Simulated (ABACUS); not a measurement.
# BaGaGeH (P3m1) in ABACUS: equation of state

Aim: energy against volume of BaGaGeH in PBE, for its equilibrium volume and stiffness.

Program: ABACUS 3.10.1. These are calculated values, not measurements. Logs are shortened: lines on timing, memory, paths and dates and some standing lists are left out, and cuts for length are marked.

## (1) The crystal as given

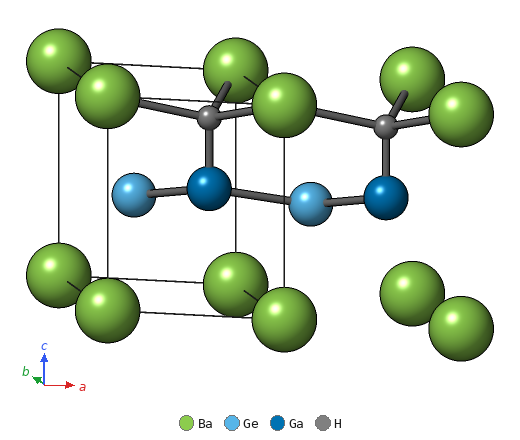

The structure, seen slightly off an axis (barium green, germanium blue, gallium blue, hydrogen grey).

## (2) Equation of state, PBE, 19.84 Å³/atom (volume scaled by 0.94)

Input file INPUT:

```
INPUT_PARAMETERS
suffix              BaGaGeH
calculation         scf
basis_type          pw
pseudo_dir          ./
symmetry            1
dft_functional      pbe
ecutwfc             81
pseudo_rcut         10
nspin               1
nbands              23
ks_solver           dav
smearing_method     fd
smearing_sigma      0.00367493
scf_thr             1e-08
scf_nmax            100
mixing_type         broyden
mixing_beta         0.7
cal_force           1
cal_stress          1
kpar                4
```

Input file STRU:

```
ATOMIC_SPECIES
Ba 137.3270 Ba.upf
Ge 72.6300 Ge.upf
Ga 69.7230 Ga.upf
H 1.0080 H.upf

LATTICE_CONSTANT
1.8897261246

LATTICE_VECTORS
4.2459180296 0.0000000000 0.0000000000
-2.1229590148 3.6770728761 0.0000000000
0.0000000000 0.0000000000 5.0835621112

ATOMIC_POSITIONS
Direct

Ba
0.0
1
0.0000000000 0.0000000000 0.0000000000 1 1 1

Ge
0.0
1
0.3333333333 0.6666666667 0.4437000000 1 1 1

Ga
0.0
1
0.6666666667 0.3333333333 0.5432000000 1 1 1

H
0.0
1
0.6666666667 0.3333333333 0.8730000000 1 1 1
```

Input file KPT:

```
K_POINTS
0
Gamma
7 7 5 0 0 0
```

Potentials or basis: PseudoDojo NC SR 0.4.1 PBE standard, plane waves.

Run with:

```sh
$ OMP_NUM_THREADS=1 mpirun -np 4 abacus > log
```

running log:

```text
ABACUS v3.10.1

               Atomic-orbital Based Ab-initio Computation at UStc

 ------------------------------------------------------------------------------------

 READING GENERAL INFORMATION
                           global_out_dir = OUT.BaGaGeH/
                           global_in_card = INPUT
                               pseudo_dir = ./
                              orbital_dir =
                                    DSIZE = 4
                                    GSIZE = 1

 READING UNITCELL INFORMATION
                                    ntype = 4
                  lattice constant (Bohr) = 1.88973
              lattice constant (Angstrom) = 1

 READING ATOM TYPE 1
                               atom label = Ba
                      L=0, number of zeta = 1
                      L=1, number of zeta = 1
                      L=2, number of zeta = 1
             number of atom for this type = 1

 READING ATOM TYPE 2
                               atom label = Ge
                      L=0, number of zeta = 1
                      L=1, number of zeta = 1
                      L=2, number of zeta = 1
             number of atom for this type = 1

 READING ATOM TYPE 3
                               atom label = Ga
                      L=0, number of zeta = 1
                      L=1, number of zeta = 1
                      L=2, number of zeta = 1
             number of atom for this type = 1

 READING ATOM TYPE 4
                               atom label = H
                      L=0, number of zeta = 1
                      L=1, number of zeta = 1
                      L=2, number of zeta = 1
             number of atom for this type = 1

                        TOTAL ATOM NUMBER = 4
DIRECT COORDINATES
    atom                   x                   y                   z     mag                  vx                  vy                  vz
taud_Ba1            0.0000000000        0.0000000000        0.0000000000  0.0000        0.0000000000        0.0000000000        0.0000000000
taud_Ge1            0.3333333333        0.6666666667        0.4437000000  0.0000        0.0000000000        0.0000000000        0.0000000000
taud_Ga1            0.6666666667        0.3333333333        0.5432000000  0.0000        0.0000000000        0.0000000000        0.0000000000
taud_H1            0.6666666667        0.3333333333        0.8730000000  0.0000        0.0000000000        0.0000000000        0.0000000000

                          Volume (Bohr^3) = 535.598
                             Volume (A^3) = 79.3673

 Lattice vectors: (Cartesian coordinate: in unit of a_0)
             +4.24592                  +0                  +0
             -2.12296            +3.67707                  +0
                   +0                  +0            +5.08356
 Reciprocal vectors: (Cartesian coordinate: in unit of 2 pi/a_0)
             +0.23552           +0.135978                  -0
                   -0           +0.271955                  -0
                   +0                  -0           +0.196712
 The esolver type has been set to : ksdft_pw

                PAO radial cut off (Bohr) = 10

 Read in pseudopotential file is Ba.upf
                     pseudopotential type = NC
          exchange-correlation functional = PBE
                 nonlocal core correction = 1
                        valence electrons = 10
                                     lmax = 2
                           number of zeta = 3
                     number of projectors = 6
                           L of projector = 0
                           L of projector = 0
                           L of projector = 1
                           L of projector = 1
                           L of projector = 2
                           L of projector = 2
                PAO radial cut off (Bohr) = 10

 Read in pseudopotential file is Ge.upf
                     pseudopotential type = NC
          exchange-correlation functional = PBE
                 nonlocal core correction = 1
                        valence electrons = 14
                                     lmax = 2
                           number of zeta = 3
                     number of projectors = 6
                           L of projector = 0
                           L of projector = 0
                           L of projector = 1
                           L of projector = 1
                           L of projector = 2
                           L of projector = 2
                PAO radial cut off (Bohr) = 10

 Read in pseudopotential file is Ga.upf
                     pseudopotential type = NC
          exchange-correlation functional = PBE
                 nonlocal core correction = 1
                        valence electrons = 13
                                     lmax = 2
                           number of zeta = 3
                     number of projectors = 6
                           L of projector = 0
[... 73 lines left out ...]
       5 -0.14285714  0.28571429  0.00000000  0.0245       8
       6 -0.28571429  0.42857143  0.00000000  0.0490       9
[... 22 lines left out ...]
      29 -0.28571429  0.42857143  0.40000000  0.0490     107
      30  0.42857143  0.42857143  0.40000000  0.0490     108
[... 2 further k points ...]

                               nkstot now = 32
[... K-POINTS DIRECT COORDINATES: 32 rows ...]

           k-point number in this process = 8
       minimum distributed K point number = 8
[... stars of the k points ...]

[... K-POINTS CARTESIAN COORDINATES: 8 rows ...]

[... K-POINTS DIRECT COORDINATES: 8 rows ...]

 SETUP PLANE WAVES FOR WAVE FUNCTIONS
     energy cutoff for wavefunc (unit:Ry) = 81
              fft grid for wave functions = [ 45, 45, 60 ]
                    number of plane waves = 8189
                         number of sticks = 421

 PARALLEL PW FOR WAVE FUNCTIONS
     PROC   COLUMNS(POT)             PW
        1            421           8189
 --------------- sum -------------------
        1            421           8189

 SETUP NONLOCAL PSEUDOPOTENTIALS IN PLANE WAVE BASIS
 Ba non-local projectors:
 projector 1 L=0
 projector 2 L=0
 projector 3 L=1
 projector 4 L=1
 projector 5 L=2
 projector 6 L=2
 Ge non-local projectors:
 projector 1 L=0
 projector 2 L=0
 projector 3 L=1
 projector 4 L=1
 projector 5 L=2
 projector 6 L=2
 Ga non-local projectors:
 projector 1 L=0
 projector 2 L=0
 projector 3 L=1
 projector 4 L=1
 projector 5 L=2
 projector 6 L=2
 H non-local projectors:
 projector 1 L=0
 projector 2 L=0
 projector 3 L=1
      TOTAL NUMBER OF NONLOCAL PROJECTORS = 59

 Init Non-Local PseudoPotential table :
 Init Non-Local-Pseudopotential done.

                                     npwx = 6605

 Make real space PAO into reciprocal space.
       max mesh points in Pseudopotential = 1001
     dq(describe PAO in reciprocal space) = 0.01
                                    max q = 1084

 number of pseudo atomic orbitals for Ba is 3
WARNING: norm of atomic wavefunction # 3 of atomic type Ba is 0.995853, renormalized

 number of pseudo atomic orbitals for Ge is 3
WARNING: norm of atomic wavefunction # 3 of atomic type Ge is 0.999795, renormalized
[... 5 lines left out ...]
 number of pseudo atomic orbitals for H is 1
WARNING: norm of atomic wavefunction # 1 of atomic type H is 0.999995, renormalized

 -------------------------------------------
 SELF-CONSISTENT
 -------------------------------------------
                                 init_chg = atomic

 PW ALGORITHM --------------- ION=   1  ELEC=   1--------------------------------

 Notice: Threshold on eigenvalues was too large.
 hsover_error=0.38 > DRHO=0.116571
 Origin diag ethr = 0.01
 New diag ethr = 0.000306765

 Density error is 0.117802083892
                          Error Threshold = 0.000306764764301
----------------------------------------------------------
     Energy           Rydberg                 eV
----------------------------------------------------------
 E_KohnSham     -389.0537348602      -5293.3476222802
 E_Harris       -390.3902316152      -5311.5315935061
 E_Fermi        0.7514186375         10.2235750529
----------------------------------------------------------
[... 63 lines left out ...]
 Density error is 7.67804003473e-09
                          Error Threshold = 3.25951120441e-10
----------------------------------------------------------
     Energy           Rydberg                 eV
----------------------------------------------------------
 E_KohnSham     -389.0724527335      -5293.6022920108
 E_KS(sigma->0) -389.0724514837      -5293.6022750064
 E_Harris       -389.0722693652      -5293.5997971570
 E_band         -12.8063717718       -174.2396268027
 E_one_elec     -184.6596637156      -2512.4236172958
 E_Hartree      119.7703528075       1629.5592496519
 E_xc           -99.7617692596       -1357.3285044920
 E_Ewald        -224.4213700661      -3053.4093858661
 E_entropy(-TS) -0.0000024996        -0.0000340089
 E_descf        0.0000000000         0.0000000000
 E_exx          0.0000000000         0.0000000000
 E_Fermi        0.7543502500         10.2634616877
----------------------------------------------------------

 charge density convergence is achieved
 final etot is -5293.602292 eV
 EFERMI = 10.263461688 eV

 STATE ENERGY(eV) AND OCCUPATIONS    NSPIN == 1
 1/8 kpoint (Cartesian) = 0.0000 0.0000 0.0000 (6543 pws)
       1       -17.3507     0.00816327
       2       -13.7127     0.00816327
       3       -13.7127     0.00816327
       4       -13.6281     0.00816327
       5       -13.6281     0.00816327
       6       -13.6082     0.00816327
[... 140 lines left out ...]
      22        13.1533    7.77237e-27
      23        14.3585    2.64489e-37

[... levels at 2 further k points ...]

------------------------------------------------------------------------------------------
 TOTAL-FORCE (eV/Angstrom)
------------------------------------------------------------------------------------------
                       Ba1         0.0000000000         0.0000000000        -0.0777230369
                       Ge1         0.0000000000         0.0000000000        -0.0098178609
                       Ga1         0.0000000000         0.0000000000        -0.2382397732
                        H1         0.0000000000         0.0000000000         0.3257806710
------------------------------------------------------------------------------------------

----------------------------------------------------------------
 TOTAL-STRESS (KBAR)
----------------------------------------------------------------
        56.9725461640         0.0000000000         0.0000000000
         0.0000000000        56.9725461616         0.0000000000
         0.0000000000        -0.0000000000        47.8534501356
----------------------------------------------------------------
 TOTAL-PRESSURE: 53.932847 KBAR

 --------------------------------------------
 !FINAL_ETOT_IS -5293.6022920108189282 eV
 --------------------------------------------
```

It took 17 s on 4 MPI ranks of Intel Xeon Platinum 8488C (Sapphire Rapids), shared host; peak memory 0.6 GiB.

What came out:

* Free energy: -5293.6023 eV
* Pressure: 5.4 GPa
* Largest force: 0.326 eV/Å
* Band gap on the k mesh: 0.73 eV, indirect (least direct gap 0.80 eV)

Caveat: this release of the barium file is off; spin-orbit coupling is left out, which moves the levels of the heavy elements; an odd mesh through Γ misses points on the zone boundary, where band edges often lie.

## (3) Equation of state, PBE, 20.26 Å³/atom (volume scaled by 0.96)

INPUT is that of step 2.

Changes to STRU since step 2:

```diff
@@ -10,5 +10,5 @@
 LATTICE_VECTORS
-4.2459180296 0.0000000000 0.0000000000
--2.1229590148 3.6770728761 0.0000000000
-0.0000000000 0.0000000000 5.0835621112
+4.2758198460 0.0000000000 0.0000000000
+-2.1379099230 3.7029686087 0.0000000000
+0.0000000000 0.0000000000 5.1193630239
```

KPT is that of step 2.

Potentials or basis: PseudoDojo NC SR 0.4.1 PBE standard, plane waves.

Run with:

```sh
$ OMP_NUM_THREADS=1 mpirun -np 4 abacus > log
```

It took 16 s on 4 MPI ranks of Intel Xeon Platinum 8488C (Sapphire Rapids), shared host; peak memory 0.64 GiB.

It converged, with:

- Free energy: -5293.6517 eV
- Pressure: 4.0 GPa
- Largest force: 0.273 eV/Å
- Band gap on the k mesh: 0.70 eV, direct

Caveat: this release of the barium file is off; spin-orbit coupling is left out, which moves the levels of the heavy elements; an odd mesh through Γ misses points on the zone boundary, where band edges often lie.

## (4) Equation of state, PBE, 20.69 Å³/atom (volume scaled by 0.98)

INPUT is that of step 3.

Changes to STRU since step 3:

```diff
@@ -10,5 +10,5 @@
 LATTICE_VECTORS
-4.2758198460 0.0000000000 0.0000000000
--2.1379099230 3.7029686087 0.0000000000
-0.0000000000 0.0000000000 5.1193630239
+4.3053091906 0.0000000000 0.0000000000
+-2.1526545953 3.7285071302 0.0000000000
+0.0000000000 0.0000000000 5.1546700915
```

KPT is that of step 3.

Run with:

```sh
$ OMP_NUM_THREADS=1 mpirun -np 4 abacus > log
```

Wall time 16 s (4 MPI ranks of Intel Xeon Platinum 8488C (Sapphire Rapids), shared host); peak memory 0.64 GiB.

Results (log left out):

* Free energy: -5293.6873 eV
* Pressure: 2.7 GPa
* Largest force: 0.225 eV/Å
* Band gap on the k mesh: 0.61 eV, direct

Caveat: this release of the barium file is off; spin-orbit coupling is left out, which moves the levels of the heavy elements; an odd mesh through Γ misses points on the zone boundary, where band edges often lie.

## (5) Equation of state, PBE, 21.11 Å³/atom

INPUT is that of step 4.

Changes to STRU since step 4:

```diff
@@ -10,5 +10,5 @@
 LATTICE_VECTORS
-4.3053091906 0.0000000000 0.0000000000
--2.1526545953 3.7285071302 0.0000000000
-0.0000000000 0.0000000000 5.1546700915
+4.3344000000 0.0000000000 0.0000000000
+-2.1672000000 3.7537005102 0.0000000000
+0.0000000000 0.0000000000 5.1895000000
```

KPT is that of step 4.

Run with:

```sh
$ OMP_NUM_THREADS=1 mpirun -np 4 abacus > log
```

Wall time 16 s (4 MPI ranks of Intel Xeon Platinum 8488C (Sapphire Rapids), shared host); peak memory 0.64 GiB.

The run converged. Its results:

| Property | Result |
| --- | --- |
| Free energy | -5293.7103 eV |
| Pressure | 1.6 GPa |
| Largest force | 0.183 eV/Å |
| Band gap on the k mesh | 0.53 eV, direct |

Caveat: this release of the barium file is off; spin-orbit coupling is left out, which moves the levels of the heavy elements; an odd mesh through Γ misses points on the zone boundary, where band edges often lie.

## (6) Equation of state, PBE, 21.53 Å³/atom (volume scaled by 1.02)

INPUT is that of step 5.

Changes to STRU since step 5:

```diff
@@ -10,5 +10,5 @@
 LATTICE_VECTORS
-4.3344000000 0.0000000000 0.0000000000
--2.1672000000 3.7537005102 0.0000000000
-0.0000000000 0.0000000000 5.1895000000
+4.3631054723 0.0000000000 0.0000000000
+-2.1815527362 3.7785601785 0.0000000000
+0.0000000000 0.0000000000 5.2238685513
```

KPT is that of step 5.

Potentials or basis: PseudoDojo NC SR 0.4.1 PBE standard, plane waves.

Run with:

```sh
$ OMP_NUM_THREADS=1 mpirun -np 4 abacus > log
```

It took 16 s on 4 MPI ranks of Intel Xeon Platinum 8488C (Sapphire Rapids), shared host; peak memory 0.64 GiB.

It converged, with:

| Quantity | Value |
| --- | --- |
| Free energy | -5293.7222 eV |
| Pressure | 0.6 GPa |
| Largest force | 0.142 eV/Å |
| Band gap on the k mesh | 0.46 eV, direct |

Caveat: this release of the barium file is off; spin-orbit coupling is left out, which moves the levels of the heavy elements; an odd mesh through Γ misses points on the zone boundary, where band edges often lie.

## (7) Equation of state, PBE, 21.95 Å³/atom (volume scaled by 1.04)

INPUT is that of step 6.

Changes to STRU since step 6:

```diff
@@ -10,5 +10,5 @@
 LATTICE_VECTORS
-4.3631054723 0.0000000000 0.0000000000
--2.1815527362 3.7785601785 0.0000000000
-0.0000000000 0.0000000000 5.2238685513
+4.3914381199 0.0000000000 0.0000000000
+-2.1957190600 3.8030969710 0.0000000000
+0.0000000000 0.0000000000 5.2577907261
```

KPT is that of step 6.

Run with:

```sh
$ OMP_NUM_THREADS=1 mpirun -np 4 abacus > log
```

Wall time 16 s (4 MPI ranks of Intel Xeon Platinum 8488C (Sapphire Rapids), shared host); peak memory 0.68 GiB.

It converged, with:

- Free energy: -5293.7241 eV
- Pressure: -0.3 GPa
- Largest force: 0.106 eV/Å
- Band gap on the k mesh: 0.40 eV, direct

Caveat: this release of the barium file is off; spin-orbit coupling is left out, which moves the levels of the heavy elements; an odd mesh through Γ misses points on the zone boundary, where band edges often lie.

## (8) Equation of state, PBE, 22.37 Å³/atom (volume scaled by 1.06)

INPUT is that of step 7.

Changes to STRU since step 7:

```diff
@@ -10,5 +10,5 @@
 LATTICE_VECTORS
-4.3914381199 0.0000000000 0.0000000000
--2.1957190600 3.8030969710 0.0000000000
-0.0000000000 0.0000000000 5.2577907261
+4.4194098175 0.0000000000 0.0000000000
+-2.2097049088 3.8273211717 0.0000000000
+0.0000000000 0.0000000000 5.2912807420
```

KPT is that of step 7.

Run with:

```sh
$ OMP_NUM_THREADS=1 mpirun -np 4 abacus > log
```

Wall time 16 s (4 MPI ranks of Intel Xeon Platinum 8488C (Sapphire Rapids), shared host); peak memory 0.68 GiB.

Results (log left out):

```
Free energy            : -5293.7170 eV
Pressure               : -1.1 GPa
Largest force          : 0.072 eV/Å
Band gap on the k mesh : 0.35 eV, direct
```

Caveat: this release of the barium file is off; spin-orbit coupling is left out, which moves the levels of the heavy elements; an odd mesh through Γ misses points on the zone boundary, where band edges often lie.

## (9) Equation of state, PBE

Potentials or basis: PseudoDojo NC SR 0.4.1 PBE standard, plane waves.

This step only gathers the single runs of the series.

Results:

* Equilibrium volume: 21.83 Å³/atom
* Bulk modulus at fixed shape and positions: 45 GPa
* Pressure derivative of the bulk modulus: 4.6

Energy against volume, from the lowest point:
```
volume (Å³/atom)  energy (meV/atom)
          19.842              30.46
          20.264              18.10
          20.686               9.21
          21.108               3.45
          21.531               0.47
          21.953               0.00
          22.375               1.77
```

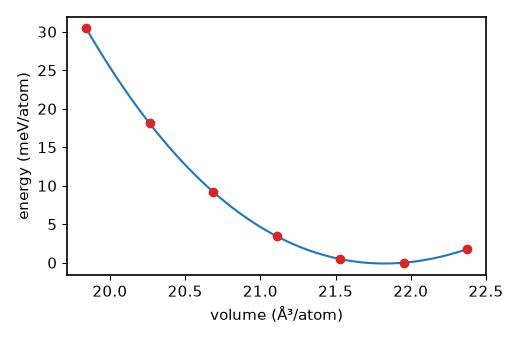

Energy against volume with the fitted curve.

Caveat: this release of the barium file is off; the cell was scaled at fixed shape and fractional positions, which overstates the stiffness of a crystal with free parameters, most of all of layers and chains. Spin-orbit coupling is left out, which matters for the levels of Ba.
